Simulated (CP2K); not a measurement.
**Energy of InPd along an even scaling of the cell**

System: InPd (Pm-3m, 2 atoms in the cell).
Method: Kohn-Sham DFT of a periodic cell, PBE, GTH-PBE with UZH-TZVP basis, no spin polarisation (CP2K 2026.2).

The 6 runs differ only in the geometry, by an even scaling of the cell at fixed fractional positions. The structure derives from a Materials Project entry.

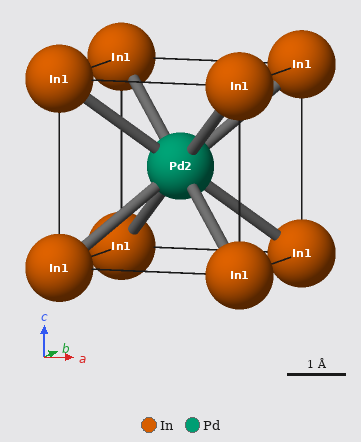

Figure 1. The structure of run 4 (ball-and-stick view of the cell of the calculation, seen slightly off an axis; atoms are numbered from 1 in the order of the input). An atom can appear more than once, as a periodic image.

## Input of run 4
```
&GLOBAL
  PROJECT inpd_eos
  RUN_TYPE ENERGY_FORCE
  PRINT_LEVEL LOW
&END GLOBAL
&FORCE_EVAL
  METHOD QS
  STRESS_TENSOR ANALYTICAL
  &DFT
    BASIS_SET_FILE_NAME BASIS_MOLOPT_UZH
    POTENTIAL_FILE_NAME POTENTIAL_UZH
    WFN_RESTART_FILE_NAME previous-RESTART.kp
    &MGRID
      CUTOFF 500
      REL_CUTOFF 60
      NGRIDS 4
    &END MGRID
    &QS
      METHOD GPW
      EPS_DEFAULT 1.0E-10
    &END QS
    &KPOINTS
      SCHEME MONKHORST-PACK 8 8 8
      GAMMA_CENTERED T
      SYMMETRY T
      SYMMETRY_BACKEND SPGLIB
    &END KPOINTS
    &SCF
      SCF_GUESS RESTART
      EPS_SCF 1.0E-6
      MAX_SCF 100
      ADDED_MOS 13
      CHOLESKY OFF
      EPS_EIGVAL 1.0E-7
      &DIAGONALIZATION ON
        ALGORITHM STANDARD
      &END DIAGONALIZATION
      &MIXING ON
        METHOD BROYDEN_MIXING
        ALPHA 0.4
        BETA 1.5
        NBUFFER 8
      &END MIXING
      &SMEAR ON
        METHOD FERMI_DIRAC
        ELECTRONIC_TEMPERATURE 580.23
      &END SMEAR
    &END SCF
    &XC
      &XC_FUNCTIONAL PBE
      &END XC_FUNCTIONAL
    &END XC
    &PRINT
      &KPOINTS ON
      &END KPOINTS
      &MULLIKEN ON
      &END MULLIKEN
      &MO ON
        ENERGIES T
        OCCUPATION_NUMBERS T
        &EACH
          QS_SCF 0
        &END EACH
        ADD_LAST NUMERIC
      &END MO
    &END PRINT
  &END DFT
  &SUBSYS
    &CELL
      A 3.2935535226 0.0000000000 0.0000000000
      B 0.0000000000 3.2935535226 0.0000000000
      C 0.0000000000 0.0000000000 3.2935535226
      PERIODIC XYZ
    &END CELL
    &COORD
      SCALED
      In  0.0000000000 0.0000000000 0.0000000000
      Pd  0.5000000000 0.5000000000 0.5000000000
    &END COORD
    &KIND In
      BASIS_SET TZVP-MOLOPT-PBE-GTH-q13
      POTENTIAL GTH-PBE-q13
    &END KIND
    &KIND Pd
      BASIS_SET TZVP-MOLOPT-PBE-GTH-q18
      POTENTIAL GTH-PBE-q18
    &END KIND
    &PRINT
      &ATOMIC_COORDINATES ON
      &END ATOMIC_COORDINATES
      &CELL ON
      &END CELL
    &END PRINT
  &END SUBSYS
  &PRINT
    &FORCES ON
    &END FORCES
    &STRESS_TENSOR ON
    &END STRESS_TENSOR
  &END PRINT
&END FORCE_EVAL
```

Command:
```bash
OMP_NUM_THREADS=1 cp2k.psmp -i inpd_eos.inp -o inpd_eos.out
```

Lattice vectors (Å) and fractional positions of run 4:
```
   3.293554    0.000000    0.000000
   0.000000    3.293554    0.000000
   0.000000    0.000000    3.293554
In  0.000000  0.000000  0.000000
Pd  0.500000  0.500000  0.500000
```

Run 2 differs from it as follows:
```diff
-      A 3.2935535226 0.0000000000 0.0000000000
-      B 0.0000000000 3.2935535226 0.0000000000
-      C 0.0000000000 0.0000000000 3.2935535226
+      A 3.2276647001 0.0000000000 0.0000000000
+      B 0.0000000000 3.2276647001 0.0000000000
+      C 0.0000000000 0.0000000000 3.2276647001
```

## Results, with one run withheld

```tsv
run	volume per atom (Å³)	free energy per atom, from the lowest run given (meV)	pressure (GPa)
1	16.462	76.27	15.39
2	16.813	?	?
3	17.163	25.50	8.13
4	17.863	2.80	2.48
5	18.214	0.00	0.14
6	18.564	1.98	−1.89
```

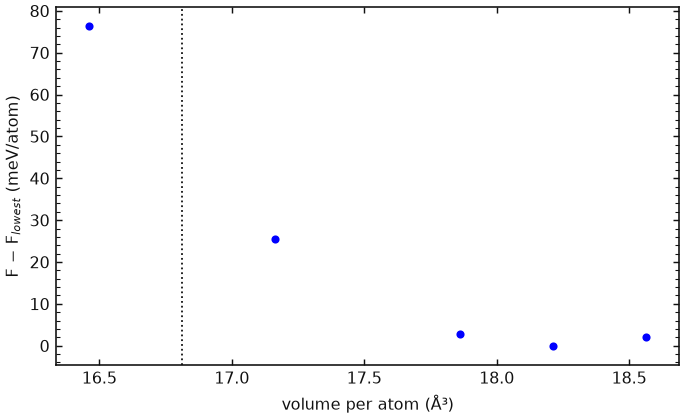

Figure 2. Free energy per atom of the runs given; the dotted line marks run 2.

What should run 2 give?

A cubic polynomial in V^(−2/3) (the Birch–Murnaghan form), fitted to the 5 runs given, misses them by at most 0.01 meV per atom. With x = V^(−2/3) − 0.14765 Å⁻², it reads F = 7.7741 + 4743.6 x + 7.3327e+05 x² + 3.5563e+06 x³ (meV per atom). At run 2 it gives 46.89 meV per atom, and the run itself gives 46.92. The slope of the fit gives a pressure −dF/dV of 11.52 GPa there, and the run prints 11.53 GPa. The fit has its minimum at 18.236 Å³ per atom, where V d²F/dV² gives 114 GPa: the bulk modulus at this level, since symmetry fixes the shape and the positions.

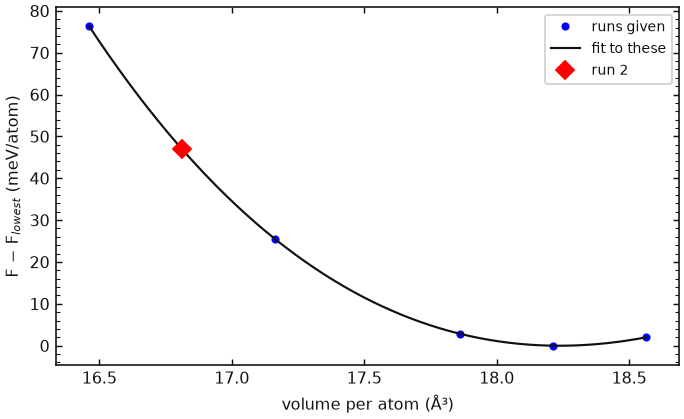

Figure 3. The fit and the withheld run.

## Some lines of the output (run 2)
```
[...]
 CELL| Volume [angstrom^3]:                                            33.625228
 CELL_REF| Volume [angstrom^3]:                                        33.625228
                        Smear method:                                FERMI_DIRAC
  Step     Update method      Time    Convergence         Total energy    Change
  Fermi energy:                                                 0.47279142769687
  Total energy:                                              -183.00736932294021
  Total energy (extrapolated to T->0):                       -183.00718542800828
 MO| E(Fermi):            0.472791 a.u.         12.865309 eV
```

Time and hardware: 6 timed runs behind this (PBE single point; inputs of 2 atoms) took 2.3 to 4.2 min of wall time each (median 2.6 min), on one thread of AMD EPYC 7R43 (Zen 3). The hosts were shared with other jobs, which can slow a run.
